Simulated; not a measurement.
## Single-point calculation, with input and output: TiC (part 2 of 2)

The same run, continued: TiC (slab, 32 atoms in the cell); DFT PBEsol, scalar-relativistic, plane waves, PAW, no spin polarisation; cutoff 420 eV, 11×4×1 k-mesh, Gaussian smearing of 0.1 eV. The structure derives from an entry of the Crystallography Open Database. It belongs to a series of runs on one base structure; here: (2 2 1) slab cut from the bulk.

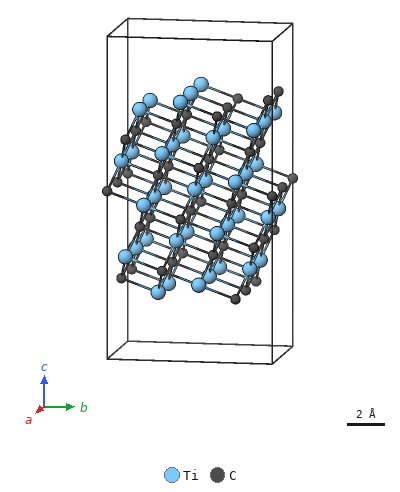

Fig. 1: The structure (ball-and-stick view of the 2 × 1 repeat of the cell, with the vacuum cut short, seen slightly off an axis). An atom can appear more than once, as a periodic image.

### Output, continued
```
SCF iter   1: F=—  HF=-43539.850424 eV  |F-HF|=—  |Δ(HF+E_count)|=         —  Δρ=8.55e-3  dr2=1.72e0  ethr=1.77e-3  p=-0.000 e·Å  D=-5.81e-12 V/Å  ΔV_dip=0.00 eV  dr2_dipole=5.05e-7  V_vac-E_F(+/−)=4.67/4.67 eV  ⟨swp⟩=7.3  Hψ=12665  notcnv=0
efield: sawtooth ramp at fractional position 0.9800 (placed from the atoms, in the widest stretch of the axis that holds none; the zero of the levels goes with the place), width 0.0400; the density the first Hamiltonian is built on has a dipole p = -0.000 e·Å; the dipole correction subtracts the counter field D = -5.81e-12 V/Å, which shifts the + side's vacuum level by +0.00 eV against the − side's; the planar-averaged density in the ramp window peaks in size at 9.4e-6 e/Å³
preconditioner: auto → LDOS  [metal: Δε(μ)=0.034 eV  Ē_g=6.147 eV  σ=0.100 eV  W_gap=0.19  n_scr=138 (ndim 8)  ℏωp=15.7 eV  f_vac=0.479  D(μ)=18.54/eV (n_scr^D=96)  β→1.0]
SCF iter   2: F=—  HF=-43539.738176 eV  |F-HF|=—  |Δ(HF+E_count)|=   1.12e-1  Δρ=4.71e-3  dr2=1.94e-1  ethr=6.71e-4  p=-0.000 e·Å  D=-2.02e-5 V/Å  ΔV_dip=0.00 eV  dr2_dipole=1.90e-6  V_vac-E_F(+/−)=4.54/4.54 eV  ⟨swp⟩=2.0  Hψ=4630  notcnv=0  defer=399
SCF iter   3: F=—  HF=-43539.721864 eV  |F-HF|=—  |Δ(HF+E_count)|=   1.63e-2  Δρ=2.36e-3  dr2=6.14e-2  ethr=7.60e-5  p=-0.000 e·Å  D=-3.54e-6 V/Å  ΔV_dip=0.00 eV  dr2_dipole=1.44e-6  V_vac-E_F(+/−)=4.54/4.54 eV  ⟨swp⟩=2.0  Hψ=3807  notcnv=0  defer=399
SCF iter   4: F=—  HF=-43539.715048 eV  |F-HF|=—  |Δ(HF+E_count)|=   6.82e-3  Δρ=6.20e-4  dr2=5.79e-3  ethr=2.40e-5  p=-0.000 e·Å  D=-3.60e-6 V/Å  ΔV_dip=0.00 eV  dr2_dipole=4.42e-7  V_vac-E_F(+/−)=4.55/4.55 eV  ⟨swp⟩=2.0  Hψ=3615  notcnv=0  defer=399
SCF iter   5: F=—  HF=-43539.714541 eV  |F-HF|=—  |Δ(HF+E_count)|=   5.06e-4  Δρ=2.78e-4  dr2=1.20e-3  ethr=2.26e-6  p=-0.000 e·Å  D=-2.16e-6 V/Å  ΔV_dip=0.00 eV  dr2_dipole=1.30e-7  V_vac-E_F(+/−)=4.55/4.55 eV  ⟨swp⟩=2.0  Hψ=3448  notcnv=0  defer=399
SCF iter   6: F=—  HF=-43539.714690 eV  |F-HF|=—  |Δ(HF+E_count)|=   1.49e-4  Δρ=1.15e-4  dr2=1.63e-4  ethr=4.70e-7  p=-0.000 e·Å  D=-8.41e-7 V/Å  ΔV_dip=0.00 eV  dr2_dipole=1.63e-8  V_vac-E_F(+/−)=4.55/4.55 eV  ⟨swp⟩=2.0  Hψ=3387  notcnv=0  defer=399
SCF iter   7: F=—  HF=-43539.714815 eV  |F-HF|=—  |Δ(HF+E_count)|=   1.25e-4  Δρ=6.66e-5  dr2=5.46e-5  ethr=6.35e-8  p=-0.000 e·Å  D=-8.84e-8 V/Å  ΔV_dip=0.00 eV  dr2_dipole=2.38e-9  V_vac-E_F(+/−)=4.56/4.56 eV  ⟨swp⟩=2.2  Hψ=3675  notcnv=0  defer=399
SCF iter   8: F=—  HF=-43539.715402 eV  |F-HF|=—  |Δ(HF+E_count)|=   5.88e-4  Δρ=2.03e-5  dr2=4.90e-6  ethr=2.13e-8  p=0.000 e·Å  D=7.51e-9 V/Å  ΔV_dip=-0.00 eV  dr2_dipole=1.13e-9  V_vac-E_F(+/−)=4.56/4.56 eV  ⟨swp⟩=2.0  Hψ=3769  notcnv=0  defer=399
SCF iter   9: F=—  HF=-43539.715410 eV  |F-HF|=—  |Δ(HF+E_count)|=   7.41e-6  Δρ=8.46e-6  dr2=7.81e-7  ethr=1.92e-9  p=-0.000 e·Å  D=-2.65e-8 V/Å  ΔV_dip=0.00 eV  dr2_dipole=1.26e-10  V_vac-E_F(+/−)=4.56/4.56 eV  ⟨swp⟩=2.4  Hψ=3633  notcnv=0  defer=399
SCF iter  10: F=—  HF=-43539.715410 eV  |F-HF|=—  |Δ(HF+E_count)|=   2.69e-7  Δρ=3.52e-6  dr2=1.24e-7  ethr=3.05e-10  p=-0.000 e·Å  D=-5.30e-8 V/Å  ΔV_dip=0.00 eV  dr2_dipole=4.23e-11  V_vac-E_F(+/−)=4.56/4.56 eV  ⟨swp⟩=2.2  Hψ=3770  notcnv=0  defer=399
SCF iter  11: F=-43539.715410 eV  HF=-43539.715410 eV  |F-HF|=5.90e-8  |Δ(HF+E_count)|=   1.95e-7  Δρ=1.35e-6  dr2=1.32e-8  ethr=3.91e-11  p=-0.000 e·Å  D=-5.51e-8 V/Å  ΔV_dip=0.00 eV  dr2_dipole=4.06e-14  V_vac-E_F(+/−)=4.56/4.56 eV  ⟨swp⟩=22.6  Hψ=24197  notcnv=0
SCF 1 converged in 11 iterations: F = -43539.715410 eV  dr2 = 1.32e-8
  greatest PAW one-centre occupation: 0.999 electrons in one spin orbital (limit 2), on the Ti atom at site 20 (counted from 0), in its partial waves of l = 0
WARN: The output density's exchange-correlation potential varies sharply where the density is thin. Do not read a vacuum level from v_tot or v_xc, or from such a field of the output density. On a cell that repeats whose density bears no net charge and no dipole along the vacuum's axis use v_es (v_loc + v_h of the components); under efield.dipole_correction with no amplitude use v_es + v_field, which holds any external_charges[].barrier, or the levels of the report's work_function block, which leave it out; under a non-zero efield.amplitude the vacuum is tilted and has no level; on a cell that repeats and bears such a dipole with no correction it is tilted too, and efield.dipole_correction with no amplitude gives each side of its ramp a level where efield: is served; in a cell that repeats whose density bears a net charge (total_charge, or a fill off its count) it is curved and has none; of a slab under crystal.periodic whose density bears no net charge use v_es, which has a level on each side, short of where the two are joined; of another it falls or rises all the way out and has none; of a slab beside external_charges read slab_vacuum_level instead, which it has where they leave it neutral. The grid or the basis barely resolves most such structure, and the values can differ between equally converged runs; as a rule a tighter scf.convergence.dr2_threshold does not remove it. Where the density itself ripples (under the LDA too) a higher basis.ecutwfc lessens it. The files hold the spikes' plane waves up to the density's cutoff. Files: v_tot_of_output_density and the like, and their columns of v_z.tsv (output.write_potential); v_xc_of_output_density and the like, and their columns of v_comp_z.tsv (output.write_potential_components). Measured: with its Gaussian average of σ = 0.25 Å subtracted twice, the exchange-correlation potential is over 0.1 eV at 168 of the grid points where the equally averaged density (valence and model cores) is under 1e-3 e/Å³, and 0.223 eV at the most among them, at an averaged density of 6.4e-8 e/Å³. The input density's (outcome.potential() and, of a run that writes arrays, v_tot and v_xc) is over 0.1 eV, so measured, at 62 points of its own thin density, 0.138 eV at the most. See output.write_potential in the manual, Limitations
SCF converged after 11 iterations
Free energy (F): -43539.715410 eV
Harris-Foulkes:  -43539.715410 eV  (|F-HF|=5.90e-8)
Internal energy: -43539.618708 eV  (E = F + TS)
E sigma→0 (E₀):  -43539.667059 eV
Entropy (-TS):   -0.096702 eV (-3.022 meV/atom)
Fermi energy:    4.229642 eV
Dipole field:    D = -0.000000 V/Å  (p = -0.000001 e·Å, saw-weighted, corrected)
Work function:   Φ+ = 4.5598 eV   Φ− = 4.5598 eV
Levels:          The Fermi level and band energies are counted from a zero that moves with the ramp; work functions are not
--- Per-component energies (eV) ---
  E_band       = -4397.375624
  E_kinetic    = 5764.600741
  E_local      = -294669.312206  (includes V_loc(G=0)·N_el)
  E_nonlocal   = 547.237403
  E_hartree    = 144838.311623
  E_xc         = -2324.201582
  E_vxc        = -2911.969118  (∫ρ·V_xc dr)
  E_paw        = -17862.789400  (= ΣΔE_a)
  E_vpaw       = -2804.549894  (= ΣTr[D̂ρ^β])
  E_aug_tail   = 0.002161  (compensation charges beyond the density's cutoff)
  E_efield     = 0.000000  (sawtooth field / dipole correction)
  E_vefield    = 0.000000  (∫n·V_field dr)
  E_ewald      = 120163.964794
  E_core_change = 2.567757  (= ΣΔE_core)
  E_smearing   = -0.096702  (= −TS)
  E_closure    = 0.000000  (closes the sum)
  Σ components = -43539.715410   (vs F -43539.715410, Δ=0.00e0)
--- Forces (eV/Å), atoms counted from 1 ---
  atom   1  Ti     0.00000000    -2.16040732     2.45827490
  atom   2  C     -0.00000000    -1.27243710     1.17918110
  atom   3  Ti     0.00000000     1.83257211     1.29066920
  atom   4  C      0.00000000     1.90469180    -0.47590812
  atom   5  Ti    -0.00000000     0.32334287    -1.16412694
  atom   6  C     -0.00000000     0.01700330    -2.09837408
  atom   7  Ti    -0.00000000    -0.31952336     0.00162612
  atom   8  C     -0.00000000    -0.53203483    -1.33382200
  atom   9  Ti     0.00000000     0.10204846     0.52709453
  atom  10  C     -0.00000000     0.12022752    -0.24296573
  atom  11  Ti     0.00000000    -0.08101643     0.42216421
  atom  12  C     -0.00000000    -0.01505209    -0.25720164
  atom  13  Ti     0.00000000    -0.07506530     0.22600365
  atom  14  C     -0.00000000     0.05105621    -0.13075670
  atom  15  Ti     0.00000000     0.06675810     0.17847177
  atom  16  C     -0.00000000    -0.00571337    -0.04455541
  atom  17  Ti    -0.00000000    -0.06675867    -0.17847287
  atom  18  C      0.00000000     0.00571153     0.04455949
  atom  19  Ti    -0.00000000     0.07506798    -0.22600358
  atom  20  C      0.00000000    -0.05105562     0.13075591
  atom  21  Ti    -0.00000000     0.08101493    -0.42216703
  atom  22  C      0.00000000     0.01505320     0.25720082
  atom  23  Ti    -0.00000000    -0.10204823    -0.52709323
  atom  24  C      0.00000000    -0.12022891     0.24295962
  atom  25  Ti     0.00000000     0.31952206    -0.00162418
  atom  26  C      0.00000000     0.53203589     1.33382257
  atom  27  Ti     0.00000000    -0.32334159     1.16413206
  atom  28  C      0.00000000    -0.01700282     2.09837505
  atom  29  Ti    -0.00000000    -1.83257507    -1.29066899
  atom  30  C     -0.00000000    -1.90469570     0.47590851
  atom  31  Ti    -0.00000000     2.16040986    -2.45827673
  atom  32  C      0.00000000     1.27243842    -1.17918115
  max |Σ_I F_I| component: 2.15e-6 eV/Å
--- Stress (GPa, compression-positive) ---
       -1.682575      -0.000000      -0.000000
       -0.000000      -3.070314       0.928266
       -0.000000       0.928266      -3.304964
  P = ⅓ Tr σ = -2.6860 GPa (-26.860 kbar)
--- Band table (eV; the first three rows and the last of 18) ---
  k-point 0: bands = ["-52.5554", "-52.5554", "-52.1920", "-52.1920", "-51.9681", "-51.9432", "-51.9214", "-51.9146", "-51.9050", "-51.8956", "-51.8870", "-51.8719", "-51.7486", "-51.7482", "-51.5914", "-51.5914", "-29.1388", "-29.1387", "-28.8243", "-28.8242", "-28.7981", "-28.7981", "-28.6927", "-28.6836", "-28.5683", "-28.5670", "-28.5428", "-28.5326", "-28.5326", "-28.5299", "-28.5222", "-28.4896", "-28.4825", "-28.4070", "-28.3672", "-28.3620", "-28.3418", "-28.3161", "-28.2949", "-28.2716", "-28.2381", "-28.2253", "-28.2115", "-28.2090", "-28.2030", "-28.1928", "-28.1893", "-28.1734", "-28.1575", "-28.1560", "-28.1556", "-28.1442", "-28.1267", "-28.1166", "-28.1097", "-28.0782", "-28.0350", "-28.0335", "-27.9854", "-27.9797", "-27.9430", "-27.9421", "-27.8631", "-27.8630", "-8.0293", "-7.3737", "-6.6577", "-6.6074", "-6.4082", "-6.1888", "-6.0402", "-5.7936", "-5.5475", "-5.3870", "-5.3356", "-5.2986", "-4.9026", "-4.6770", "-4.4357", "-4.4136", "-0.9670", "-0.7489", "-0.7317", "-0.5971", "-0.0514", "0.1086", "0.1649", "0.3378", "0.7066", "0.7194", "0.8826", "0.9271", "1.1178", "1.1537", "1.2423", "1.4352", "1.4754", "1.5622", "1.5944", "1.5947", "1.6418", "1.6480", "1.6804", "1.8501", "1.9471", "2.1625", "2.1831", "2.1930", "2.2934", "2.3051", "2.3615", "2.4448", "2.5930", "2.6078", "3.0685", "3.1037", "3.1592", "3.2745", "3.3082", "3.3295", "3.4494", "3.5978", "3.9570", "4.0901", "4.1456", "4.1940", "4.3273", "4.3765", "4.5190", "4.5964", "4.7113", "4.8913", "4.9668", "5.0396", "5.1296", "5.1345", "5.1740", "5.3603", "5.5138", "5.6052", "5.6561", "5.7909", "5.8961", "5.9804", "6.1565", "6.2943", "6.3513", "6.3554", "6.3859", "6.3911", "6.5516", "6.5931", "6.6171", "6.6218", "6.7475", "6.8144", "6.8184", "6.8467", "6.9612", "6.9793"]
  k-point 1: bands = ["-52.5554", "-52.5554", "-52.1920", "-52.1920", "-51.9652", "-51.9476", "-51.9246", "-51.9141", "-51.9009", "-51.8922", "-51.8880", "-51.8743", "-51.7485", "-51.7483", "-51.5914", "-51.5914", "-29.1389", "-29.1387", "-28.8246", "-28.8243", "-28.7981", "-28.7981", "-28.6926", "-28.6853", "-28.5929", "-28.5625", "-28.5474", "-28.5326", "-28.5326", "-28.5180", "-28.4962", "-28.4821", "-28.4727", "-28.4270", "-28.3828", "-28.3510", "-28.3448", "-28.3194", "-28.2782", "-28.2665", "-28.2663", "-28.2335", "-28.2188", "-28.2064", "-28.2023", "-28.1854", "-28.1808", "-28.1671", "-28.1648", "-28.1498", "-28.1473", "-28.1451", "-28.1282", "-28.1212", "-28.1118", "-28.0775", "-28.0350", "-28.0335", "-27.9842", "-27.9791", "-27.9444", "-27.9424", "-27.8631", "-27.8631", "-7.9235", "-7.2800", "-7.1584", "-6.5826", "-6.3538", "-6.1508", "-5.8345", "-5.7519", "-5.6949", "-5.4250", "-5.3500", "-5.1071", "-4.9497", "-4.6610", "-4.4383", "-4.3437", "-1.1794", "-1.1471", "-0.4384", "-0.3185", "-0.2557", "-0.0057", "0.2362", "0.3390", "0.6186", "0.6825", "0.8701", "1.0527", "1.1794", "1.2471", "1.3902", "1.4410", "1.4614", "1.5021", "1.5127", "1.6664", "1.7284", "1.7537", "1.8428", "1.8984", "1.9568", "2.0631", "2.1236", "2.1554", "2.3374", "2.3902", "2.4163", "2.4480", "2.6593", "2.7203", "2.8366", "3.0788", "3.1476", "3.2257", "3.2907", "3.4446", "3.4655", "3.5490", "3.8515", "3.9759", "4.1226", "4.2144", "4.3174", "4.3644", "4.4712", "4.5856", "4.5971", "4.7202", "4.7796", "4.7966", "5.0643", "5.1575", "5.1904", "5.3355", "5.4098", "5.5891", "5.6927", "5.7691", "5.9564", "6.0698", "6.0849", "6.2288", "6.2438", "6.3406", "6.3641", "6.4947", "6.5612", "6.6344", "6.6636", "6.7249", "6.7816", "6.8492", "6.8555", "6.9773", "7.0319", "7.0429"]
  k-point 2: bands = ["-52.5554", "-52.5554", "-52.1920", "-52.1920", "-51.9579", "-51.9566", "-51.9250", "-51.9162", "-51.8943", "-51.8925", "-51.8863", "-51.8782", "-51.7485", "-51.7483", "-51.5914", "-51.5914", "-29.1390", "-29.1388", "-28.8247", "-28.8246", "-28.7981", "-28.7981", "-28.6916", "-28.6880", "-28.6023", "-28.5719", "-28.5331", "-28.5326", "-28.5326", "-28.5206", "-28.4896", "-28.4748", "-28.4411", "-28.4236", "-28.4207", "-28.3587", "-28.3380", "-28.2965", "-28.2960", "-28.2897", "-28.2522", "-28.2516", "-28.2030", "-28.2002", "-28.1998", "-28.1934", "-28.1878", "-28.1618", "-28.1558", "-28.1511", "-28.1422", "-28.1337", "-28.1332", "-28.1330", "-28.1136", "-28.0767", "-28.0350", "-28.0334", "-27.9828", "-27.9787", "-27.9457", "-27.9428", "-27.8632", "-27.8631", "-7.6409", "-7.5968", "-7.0618", "-6.9322", "-6.2141", "-6.0222", "-5.8785", "-5.8701", "-5.5171", "-5.4719", "-5.3187", "-5.1021", "-4.8979", "-4.6950", "-4.3701", "-4.3201", "-1.3771", "-1.2654", "-0.5556", "-0.1993", "-0.0983", "-0.0069", "0.1294", "0.3608", "0.5656", "0.7506", "0.8528", "1.0667", "1.2646", "1.2726", "1.3821", "1.4153", "1.4603", "1.4703", "1.4828", "1.7751", "1.7975", "1.8068", "1.8443", "1.8935", "2.1023", "2.1093", "2.1280", "2.1771", "2.3731", "2.4538", "2.5037", "2.5278", "2.7390", "2.7776", "2.8340", "2.9625", "3.0928", "3.1360", "3.3165", "3.4147", "3.4267", "3.4785", "3.7169", "3.9285", "4.1017", "4.1176", "4.3219", "4.3273", "4.3784", "4.3897", "4.6074", "4.6122", "4.6215", "4.7248", "5.0440", "5.0838", "5.1676", "5.3261", "5.5915", "5.5963", "5.7269", "5.7576", "5.8783", "6.0551", "6.0822", "6.1326", "6.1753", "6.3670", "6.4034", "6.5186", "6.5885", "6.6655", "6.6766", "6.6934", "6.7665", "6.8230", "7.0099", "7.0347", "7.0945", "7.1014"]
  k-point 17: bands = ["-52.5292", "-52.5292", "-52.1655", "-52.1655", "-51.9093", "-51.9078", "-51.8930", "-51.8866", "-51.8742", "-51.8716", "-51.8699", "-51.8675", "-51.7219", "-51.7219", "-51.5656", "-51.5656", "-29.1001", "-29.1000", "-29.0642", "-29.0642", "-28.8419", "-28.8418", "-28.7275", "-28.7274", "-28.6517", "-28.6508", "-28.5877", "-28.5838", "-28.5760", "-28.5667", "-28.5482", "-28.5453", "-28.5076", "-28.5069", "-28.4183", "-28.4141", "-28.4105", "-28.4074", "-28.3919", "-28.3757", "-28.3212", "-28.3090", "-28.2970", "-28.2905", "-28.2801", "-28.2723", "-28.2569", "-28.2536", "-28.2370", "-28.2365", "-28.2225", "-28.2217", "-28.1997", "-28.1921", "-28.1735", "-28.1701", "-28.0989", "-28.0944", "-28.0612", "-28.0602", "-27.9745", "-27.9741", "-27.9503", "-27.9493", "-5.8748", "-5.8493", "-5.7158", "-5.6196", "-5.4974", "-5.3665", "-5.2472", "-5.2308", "-5.2306", "-5.2060", "-5.0031", "-4.9771", "-4.3743", "-4.3681", "-3.9871", "-3.9849", "-0.9573", "-0.9418", "-0.6713", "-0.6171", "-0.3464", "-0.3356", "-0.1448", "-0.0667", "0.3544", "0.3603", "0.5304", "0.5396", "0.8389", "0.8995", "1.0508", "1.0763", "1.1651", "1.2456", "1.2541", "1.3029", "1.3237", "1.3354", "1.4171", "1.4617", "1.4695", "1.5443", "1.6903", "1.6919", "1.7107", "1.7342", "1.8365", "1.8657", "1.9300", "2.0907", "2.2194", "2.3010", "2.4313", "2.4749", "2.4876", "2.6956", "3.0019", "3.2190", "3.2230", "3.2359", "3.5767", "3.7597", "3.9140", "3.9868", "4.4144", "4.4162", "4.5825", "4.7084", "4.9091", "5.1783", "5.3772", "5.5189", "5.6345", "5.6575", "6.1266", "6.1997", "6.3391", "6.3753", "6.4439", "6.5459", "6.6291", "6.6894", "6.7443", "6.7548", "6.8128", "6.8553", "7.0066", "7.0514", "7.1300", "7.1458", "7.2123", "7.2299", "7.3599", "7.3720", "7.3926", "7.4145"]
```

### Results in brief

| quantity | value |
| --- | --- |
| outcome | converged |
| electrons treated | 256 |
| free energy | −43539.7154 eV |
| work function, top face | 4.56 eV |
| work function, bottom face | 4.56 eV |
| Fermi energy | 4.230 eV |
| gap on the k-point mesh | none (metallic) |
| work function (upper face) | 4.56 eV |
| largest force (length of the vector) | 3.273 eV/Å |
| hardware | 4 threads of Intel Xeon (Sapphire Rapids), 32 GiB of memory available, shared host |
| wall time | 70 s (CPU time 4.6 min) |
| peak memory | 3.2 GiB |

### Remarks

Warnings of the run: the exchange-correlation potential is rough where the density is thin.
